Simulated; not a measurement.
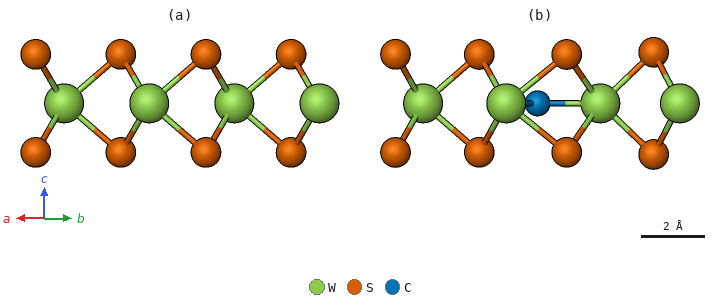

Left: perfect WS₂. Right: the same region with one point defect, after relaxing the atoms in a supercell of 48 sites. Style: ball-and-stick. Shown: the atoms within 5.4 Å of one point, in a slice 3.4 Å thick across the line of sight, along [110].

Method: DFT PBE+D3(BJ), scalar-relativistic, plane waves, PAW. Set-up: plane-wave cutoff 420 eV; k-point mesh 2 × 2 × 2; occupations gaussian; smearing width 0.01 eV; no spin polarisation. The cell is small and the k-mesh coarse, so the numbers are rough. The axes drawn are those of the host's conventional cell.

**Which defect is it?**

An extra carbon atom is put between the host's atoms (an interstitial).

The charge state of the cell is 0.

**How does the lattice respond?**

The C atom starts with 3 W at 1.97 Å, 3 S at 2.00 Å around its place and ends with 3 W at 2.02 Å. Of the host's atoms, a tungsten atom moves furthest from its site, by 0.19 Å. The C atom itself moves 0.75 Å from where it was put. Relaxing the atoms from the host's sites lowers the energy by 3.58 eV. At a tolerance of 0.02 Å the relaxed supercell has space group P-6m2.

Run time: one of the runs behind this, the PBE+D3(BJ) single point (48 atoms in its input), took 54 s of wall time on 4 threads of Arm Neoverse V1, with a peak memory of 4.1 GiB. The machine was shared, so the time is rough. The program was a development build.
